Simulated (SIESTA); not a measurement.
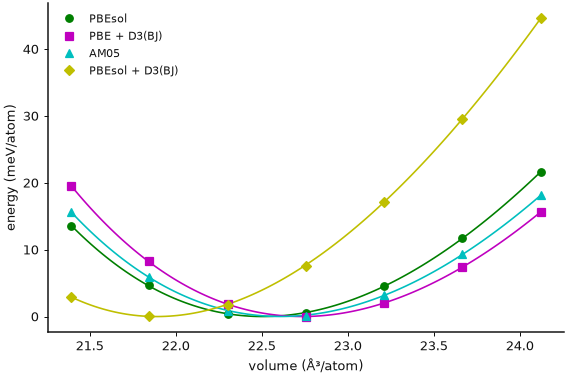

Calculation (SIESTA 5.4.2): DFT in numerical atomic orbitals with pseudopotentials, no spin polarisation; energies at scaled volumes of the given cell, shape and fractions fixed, counted from the fit's minimum, third-order Birch-Murnaghan fit. All runs: no spin polarisation.

| setting | value |
| --- | --- |
| k mesh | 8×8×8 |
| occupations | Fermi–Dirac |
| smearing width | 0.05 eV |
| potentials | PseudoDojo 0.4 standard, converted to PSML, two zetas on semicore shells |

**Figure.** Energy against volume, with one curve for each functional, for ZnSe (space group F-43m).

The fitted equilibrium volumes, smallest first, are PBEsol + D3(BJ) 21.889, PBEsol 22.505, AM05 22.609, PBE + D3(BJ) 22.735 Å³/atom. The fitted bulk moduli, smallest first, are AM05 67.0, PBE + D3(BJ) 68.3, PBEsol 70.4, PBEsol + D3(BJ) 78.8 GPa.

Keep in mind: mulliken charges of long orbitals (PBEsol, PBE + D3(BJ), PBEsol + D3(BJ)); short basis over semicore shells; valence orbitals made in semicore potential.

Timing: 25 timed runs behind this (inputs of 2 atoms) took 20 s to 4.4 min of wall time each (median 36 s), on one thread of AMD EPYC 7R43 (Zen 3) or Intel Xeon 6975P-C (Granite Rapids). The hosts were shared with other jobs, which can slow a run.
